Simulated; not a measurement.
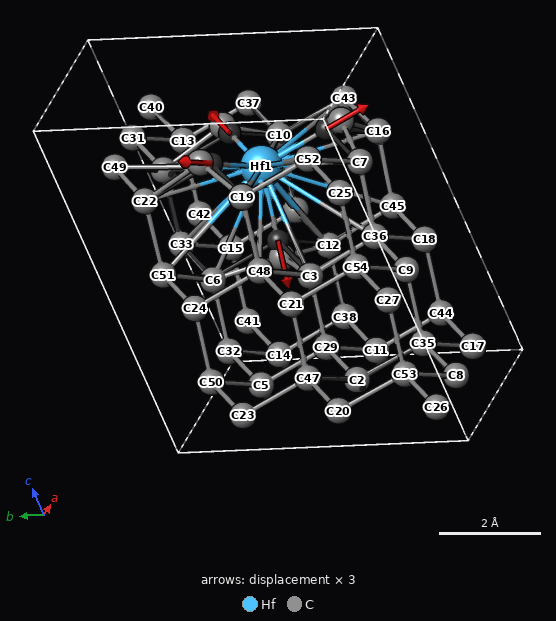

A relaxation of a defect cell of composition HfC$_{53}$. The starting structure is drawn faded, the final one solid; red arrows show the displacements, 3 times their true length.

Style: ball-and-stick. Shown: the cell of the calculation (origin shifted), from a free direction.

Method: DFT, PBE, plane-wave PAW, default files, scalar-relativistic. Settings: plane-wave cutoff 420 eV; k-point mesh 3 × 3 × 3; occupations fermi dirac; smearing width 0.01 eV; no spin polarisation; atoms relaxed in a fixed cell; force threshold 0.03 eV/Å; at most 40 steps.

Question: Atoms of which element are displaced furthest, and by how much?

Answer: Carbon: up to 0.35 Å, against 0.00 Å for hafnium.

Question: Describe the change and its energy.

Answer: The largest moves, 0.35 Å, are those of C atoms. Hf stays in place. The lattice vectors keep their values. Near-neighbour distances that change, for instance: C–Hf 1.544 → 1.895 Å, C–C 1.544 → 1.480 Å, C–Hf 2.522 → 2.563 Å, C–C 1.544 → 1.556 Å. Among the angles between lasting bonds that change: Hf–C–C 109.5° → 98.1°, C–C–C 109.5° → 98.2°, C–C–C 109.5° → 118.1°. The energy falls by 18.655 eV per cell of the calculation in 4 geometry steps. The largest force component goes from 17 to 0.0024 eV/Å. Cost: 2.3 min on 1 thread of Arm Neoverse V2 (shared host), peak memory 0.86 GiB.

Limits of the set-up: the periodic images lie only 7.6 Å apart, so the values are limited by the cell's size.
